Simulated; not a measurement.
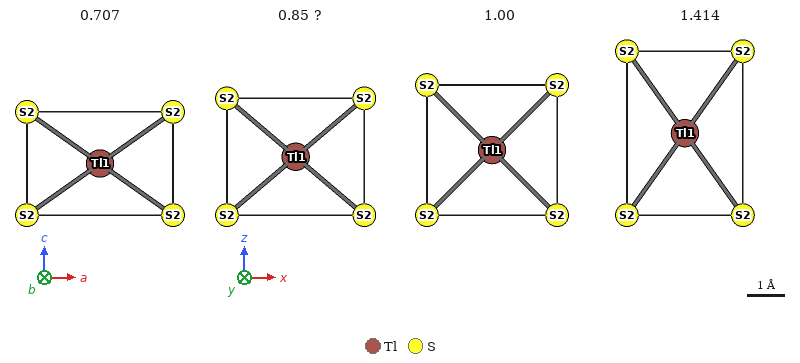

A scan of crystalline TlS (Pm-3m): the ratio of the cell's length along z to its lengths across, counted as 1 for the reference, is changed at fixed volume (a tetragonal or Bain path), with the atoms kept at their fractional coordinates. x, y and z are the Cartesian axes of the input. The picture is a ball-and-stick view of the cell of the calculation, seen along the b axis.

All numbers below come from DFT PBE+D3(BJ), scalar-relativistic, plane waves, PAW. (plane-wave cutoff 420 eV; k-point mesh 14 × 14 × 14; occupations gaussian; smearing width 0.15 eV; no spin polarisation). Energies (free energies at the smearing named) are counted from the cell as listed in its source, which wasn't relaxed.

| axial ratio over its reference value | energy change (meV/atom) |
| --- | --- |
| 0.707 | 107.0 |
| 0.780 | 73.6 |
| 0.850 | ? |
| 0.920 | 13.5 |
| 1.000 | 0.0 |
| 1.200 | 95.6 |
| 1.300 | 147.8 |
| 1.414 | 176.6 |

Q: Estimate the missing energy from the other rows, and compare with the calculation.

A: A straight line between the two neighbours gives 43.6 meV/atom. A cubic through the four nearest rows (0.707, 0.780, 0.920, 1.000) gives, with Lagrange weights, (−0.1613)(107.0) + (0.6678)(73.6) + (0.6294)(13.5) + (−0.1359)(0.0) = 40.4 meV/atom. The calculation gives 44.0 meV/atom, so the cubic is 3.6 meV/atom too low and the straight line 0.4 meV/atom too low, as the curve bends downwards here.

The whole profile:

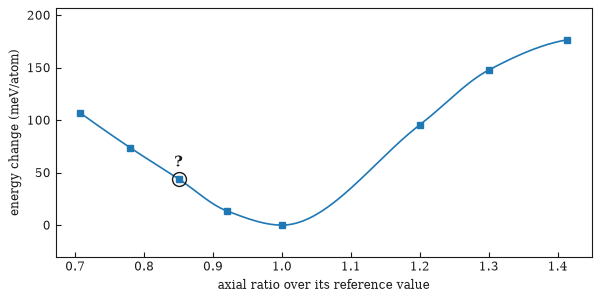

Timing: 8 of the runs behind this (PBE+D3(BJ) single point; inputs of 2 atoms) took 3.1 to 7.3 s of wall time each (median 6.7 s), on one thread (processor not recorded). Launch command: `dft run input.yaml --threads 1 --pin off --max-ram 1228MiB --backend cpu --events-out ev --progress --plain --runs-dir out`. The program was a development build.
